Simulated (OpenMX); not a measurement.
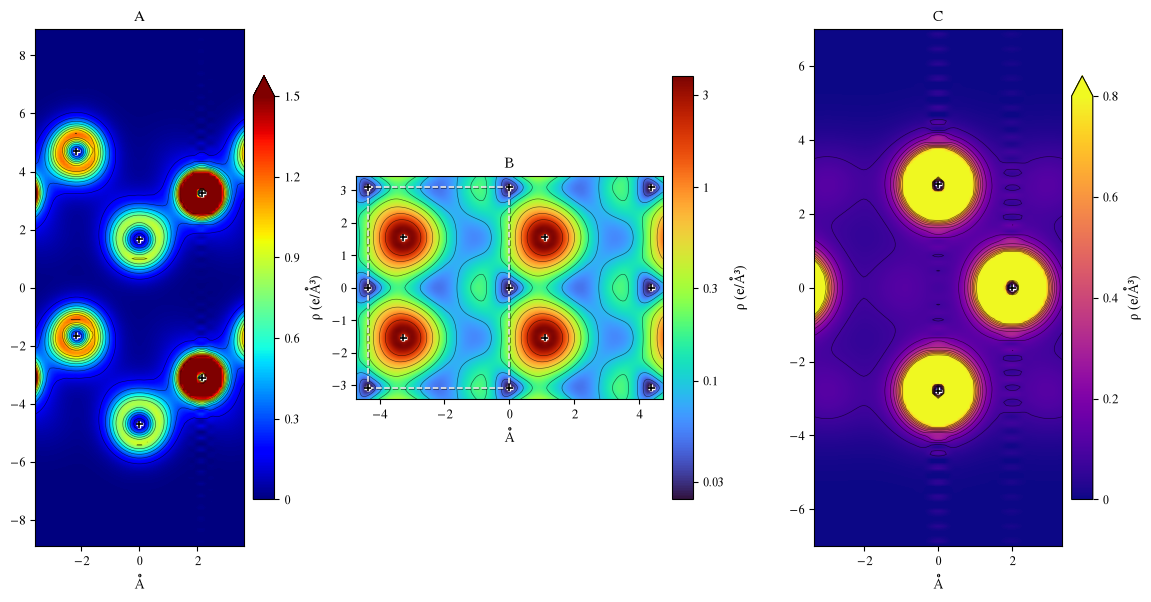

The valence charge density (pseudo) of 3 systems, each on a plane through atoms (crosses mark nuclei in the plane).

Computed with Kohn-Sham DFT of a periodic cell, PBE, OpenMX 2013 PBE set in OpenMX.

System 1: AlN, the (101) plane of the conventional cell. Space group F-43m; a structure from a database of computed crystals, not necessarily the ambient phase; computed pressure about 3 GPa in this cell.

```
CELL_PARAMETERS angstrom
4.36799 0.00000 0.00000
0.00000 0.00000 -4.36799
0.00000 4.36799 0.00000
ATOMIC_POSITIONS crystal
Al 0.50000 0.50000 0.00000
Al 0.00000 0.50000 0.50000
Al 0.00000 0.00000 0.00000
Al 0.50000 0.00000 0.50000
N 0.25000 0.75000 0.25000
N 0.75000 0.75000 0.75000
N 0.75000 0.25000 0.25000
N 0.25000 0.25000 0.75000
```

System 2: SnSeS (slab), the (110) plane of the calculation cell, a cut from vacuum to vacuum. Not relaxed (largest force component 0.6 eV/Å).

```yaml
crystal:
  lattice:
    - [3.76020, 0.00000, 0.00000]
    - [-1.88010, 3.25643, 0.00000]
    - [0.00000, 0.00000, 24.39925]
  atoms:
    - { symbol: Se, position: [0.00000, 0.00000, 0.30739] }
    - { symbol: Sn, position: [0.33333, 0.66667, 0.37258] }
    - { symbol: S, position: [0.66667, 0.33333, 0.43178] }
    - { symbol: Se, position: [0.00000, 0.00000, 0.56822] }
    - { symbol: Sn, position: [0.33333, 0.66667, 0.63341] }
    - { symbol: S, position: [0.66667, 0.33333, 0.69261] }
```

System 3: Pb (slab), the (110) plane of the calculation cell, a cut from vacuum to vacuum. 

```
Pb
1.0
     3.48000    0.00000    0.00000
    -1.74000    3.01377    0.00000
     0.00000    0.00000   20.59000
Pb
3
Direct
  0.33333 0.66667 0.36425
  0.66667 0.33333 0.50000
  0.33333 0.66667 0.63575
```

Question: Which map belongs to which system?

Answer: Panel A is system 2, SnSeS: the plane holds Se, Sn and S. Sn–Se (2.69 Å): the density is about 0.38 e/Å³ at the midpoint. Panel B is system 1, AlN: the plane holds Al and N. Al–N (1.89 Å): ρ at the midpoint is about 0.65 e/Å³. Panel C is system 3, Pb: the plane holds Pb. Pb–Pb (3.44 Å): ρ at the midpoint is about 0.13 e/Å³.

Wall time of the runs: PBE band structure (2 atoms), 2.3 min; PBE single point (2 runs, 3 to 6 atoms), 4.5 to 6.4 min each. They ran on one thread of various Arm Neoverse and Intel Xeon processors. Launch command of the longest: `openmx SnSeS.dat -nt 1 > SnSeS.std`. The times give a sense of scale, and aren't a controlled comparison. The hosts were shared with other jobs, which can slow a run.
